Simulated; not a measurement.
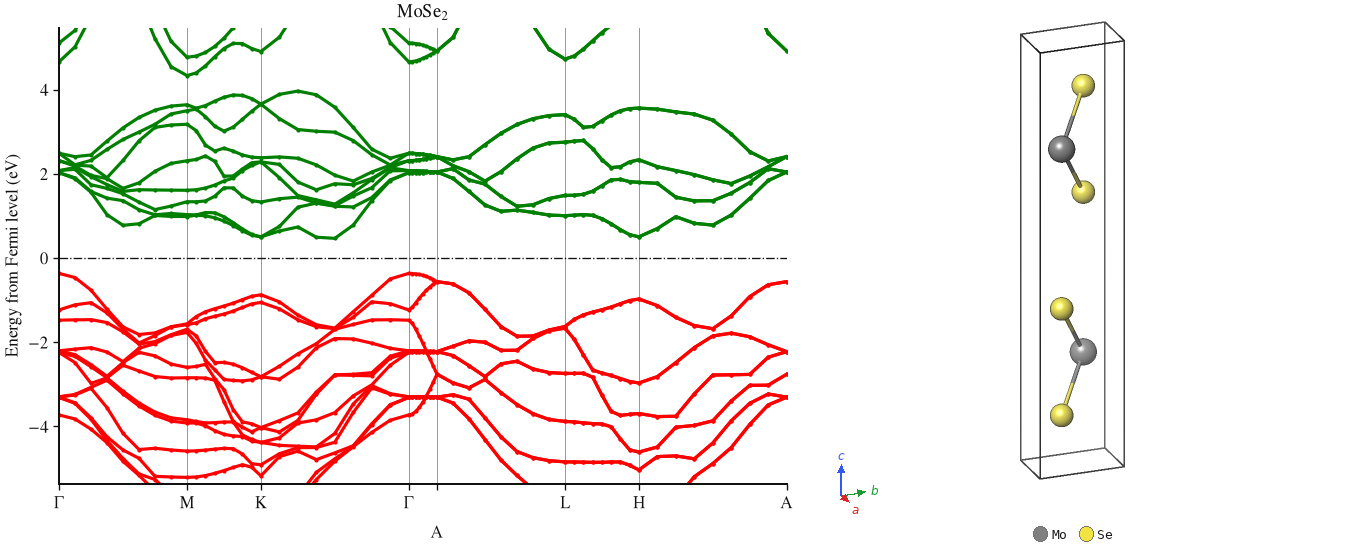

Band structure, beside the structure. Energies are counted from the Fermi level. The path runs straight from each named point to the next.

The material is MoSe₂, space group P6_3/mmc, 6 atoms in the cell; a = 3.288 Å, c = 12.900 Å (hexagonal axes).

LDA, all-electron LAPW, no spin polarisation, no spin-orbit coupling, 9×9×2 k mesh, Fermi-Dirac smearing of 0.05 eV.

Is there a gap? Give its size, its kind and where the band edges lie.

Answer. The material is gapped. The gap along this path is 0.83 eV and indirect, from the valence-band top at Γ to the conduction-band bottom between K and Γ; the smallest direct gap is 1.37 eV, at K. At K the lowest conduction band lies only 0.03 eV higher.

What are the direct gaps at H, M and Γ?

Answer. The direct gaps are 1.48 eV at H, 2.55 eV at M and 2.39 eV at Γ.

How many bands meet at the valence-band top?

Answer. The top valence level at Γ is a single band, not degenerate (spin aside).

How much do the top valence band and the lowest conduction band disperse along the path?

Answer. The top valence band spans 1.5 eV and the lowest conduction band 1.6 eV.

The cell's inner coordinates are idealised or old. Spin-orbit coupling is left out, which matters for Mo and Se. LDA, GGA and most meta-GGA functionals understate gaps.

Time and hardware: the LDA band structure behind this (6 atoms in its input) took 50 s on 4 threads of Arm Neoverse V2, with a peak memory of 0.84 GiB. The command was `dft run input.yaml --threads 4 --pin off --max-ram 12288MiB --backend cpu --events-out ev --progress --plain --runs-dir out`. The host was shared with other jobs. The program was a development build.
